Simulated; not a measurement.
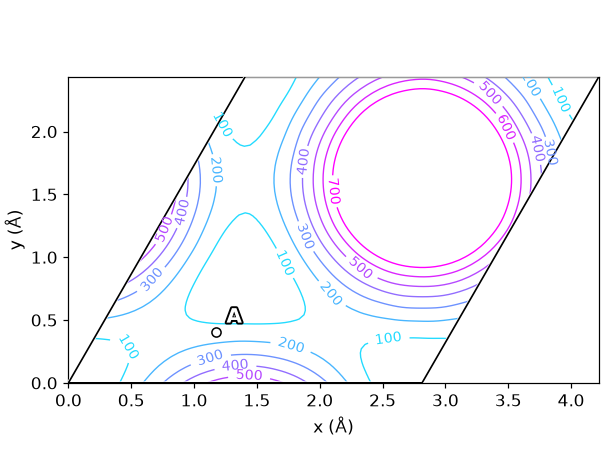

Al (P6_3/mmc, No. 194; 8 atoms in the cell). Gamma surface: rigid slide across a plane, one fault a cell; the plane is (0 0 1) of the conventional cell. Places are given modulo a cell vector. The map is drawn in real space over the plane of the slide. Nothing is relaxed (rigid halves, spacing across the cut fixed). Grid: 12 × 12 points; 31 points were computed and 113 follow by symmetry. All energies are given in mJ/m² relative to the lowest grid point. These are results of an electronic-structure code, DFT PBE+D3(BJ), scalar-relativistic, plane waves, PAW, not measurements. Settings: cutoff 420 eV, k-mesh 16×16×2 in the order of the run's cell vectors, gaussian smearing 0.15 eV, no spin polarisation.

The picture shows contour lines labelled in mJ/m² (none above 700), the outline of one cell of the plane, the point A. Between grid points the surface is interpolated.

Q: Is A at rest? If not, where is it pushed?

A: A, at (4/12, 2/12) of the cell vectors, is not a stationary point. The computed force is 0.26 eV/Å in the plane, pointing up in the picture (components −0.01 and 0.26 eV/Å, for the cell of 6.86 Å², or 620 mJ/m² for each Å).

PAW datasets: the set soft_1.

The run behind this (8 atoms in its input) took 23 min (wall time) on 2 threads of Arm Neoverse N1. Command: `dft run input.yaml --threads 2 --pin off --max-ram 4096MiB --backend cpu --events-out ev --progress --plain --runs-dir out`. The host was shared with other jobs. The program was a development build.
